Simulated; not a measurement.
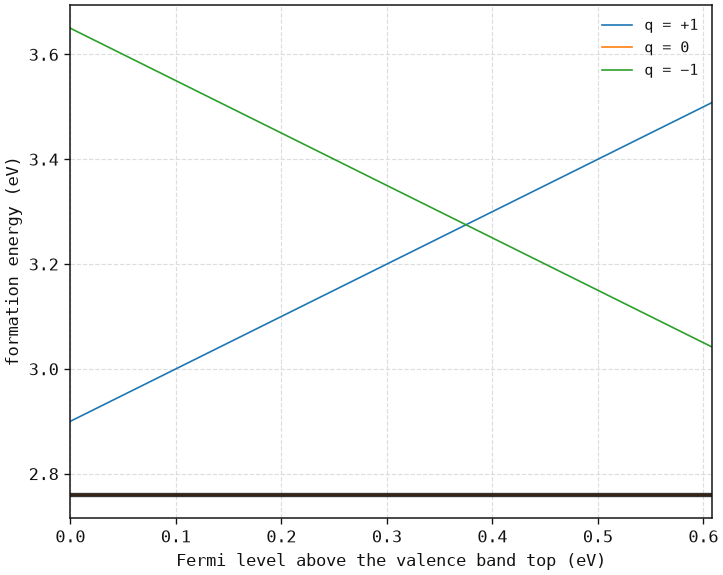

Figure. Formation energy of each charge state against the Fermi level for substitution (removed Si, added Hf) in Si. The thick line follows the lowest charge state; the axis spans the host's computed gap.

Of the charges run, 0 is the lowest at every Fermi level in the gap, so no transition level between them lies inside it. Of the charges run, the lowest is 0 at the valence band top, 0 at mid-gap and 0 at the conduction band bottom, 0.61 eV higher. With the Fermi level at mid-gap the formation energy is 2.8 eV against the elements' standard states.

Computed with an electronic-structure code: charge states of a point defect in a periodic supercell, each relaxed, energies over the elements' standard states with the Fermi level at the host's valence band top, point-charge and potential alignment terms added, no band filling term, levels over that top; plane waves with PAW datasets; energies extrapolated to zero smearing. Level: PBE, allowed.

- host atoms in supercell: 16
- wave cutoff: 420 eV
- k mesh: 4×4×4
- occupations: Gaussian
- smearing width: 0.01 eV
- k shift: (0, 0, 0) (mesh steps)
- start displacement: 0 Å
- defect kind: substitution
- removed element: Si
- added element: Hf
- defect place: (0.25, 0.25, 0.25) (fraction of the host cell vector)
- host gap: 0.608 eV
- static dielectric xx yy zz: (12.98, 12.98, 12.98)

The given structure:
```
CELL_PARAMETERS angstrom
0.00000 2.73500 2.73500
2.73500 0.00000 2.73500
2.73500 2.73500 0.00000
ATOMIC_POSITIONS crystal
Si 0.25000 0.25000 0.25000
Si 0.00000 0.00000 0.00000
```

Keep in mind: a crossing between the sampled k points may be missed; charged cell in a neutralising background; fractional moment from partly filled bands; narrow smearing for a metal; small supercell; starting moments lost; symmetry that the supercell leaves at the site kept.

One of the inputs:
```
crystal:
  lattice:
    - [0.0, 5.470093659, -5.470093659]
    - [5.470093659, 5.470093659, 0.0]
    - [5.470093659, 0.0, -5.470093659]
  atoms:
    - { symbol: Hf, position: [0.375, 0.375, 0.375], spin: 0.2 }
    - { symbol: Si, position: [0.3732012532, 0.8767987468, 0.3732012532] }
    - { symbol: Si, position: [0.8767987468, 0.3732012532, 0.3732012532] }
    - { symbol: Si, position: [0.8767987468, 0.8767987468, 0.3732012532] }
    - { symbol: Si, position: [0.3732012532, 0.3732012532, 0.8767987468] }
    - { symbol: Si, position: [0.3732012532, 0.8767987468, 0.8767987468] }
    - { symbol: Si, position: [0.8767987468, 0.3732012532, 0.8767987468] }
    - { symbol: Si, position: [0.875, 0.875, 0.875] }
    - { symbol: Si, position: [0.5087224236, 0.5087224236, -0.0261672708], spin: 0.2 }
    - { symbol: Si, position: [0.5013342807, -0.0004447602, -0.0004447602] }
    - { symbol: Si, position: [0.9995552398, 0.5013342807, -0.0004447602] }
    - { symbol: Si, position: [0.9995552398, -0.0004447602, -0.0004447602] }
    - { symbol: Si, position: [0.5087224236, 0.5087224236, 0.5087224236], spin: 0.2 }
    - { symbol: Si, position: [0.5087224236, -0.0261672708, 0.5087224236], spin: 0.2 }
    - { symbol: Si, position: [0.9738327292, 0.5087224236, 0.5087224236], spin: 0.2 }
    - { symbol: Si, position: [0.9995552398, -0.0004447602, 0.5013342807] }
  host:
    lattice:
      - [0.0, 2.7350468295, 2.7350468295]
      - [2.7350468295, 0.0, 2.7350468295]
      - [2.7350468295, 2.7350468295, 0.0]
    atoms:
      - { symbol: Si, position: [0.25, 0.25, 0.25] }
      - { symbol: Si, position: [0.0, 0.0, 0.0] }
total_charge: -1
basis:
  ecutwfc: 420
  xc_grid: 2
kpoints:
  mp_grid: { grid: [4, 4, 4], shift: [0.0, 0.0, 0.0] }
hamiltonian:
  xc: pbe
scf:
  occupations: { method: gaussian, width: 0.01 }
output:
  forces: true
  stress: false
  eigenvalues: true
  populations: true
  charged_corrections:
    defect_position: [0.375, 0.375, 0.375]
    epsilon: [[12.9823, 0.0, 0.0], [0.0, 12.9823, 0.0], [0.0, 0.0, 12.9823]]
  write_density: true
  write_potential: true
  elf: true
  volumetric_format: npy
magnetization:
  spin_polarized: true
relax:
  adjacent_minimum: "off"
  f_tol: 0.025
  max_steps: 45
```

Command:
```bash
dft run input.yaml --threads 4 --pin off --max-ram 8192MiB --backend cpu --events-out ev --progress --plain --runs-dir out
```

Wall-clock times with 16 atoms in the input: PBE single point, 2.5 s; PBE relaxation (3 runs), 14 to 27 s each. They ran on 4 threads of Intel Xeon 6975P-C (Granite Rapids). Each time covers all that its run computed. The machines were shared, and the program was a development build.
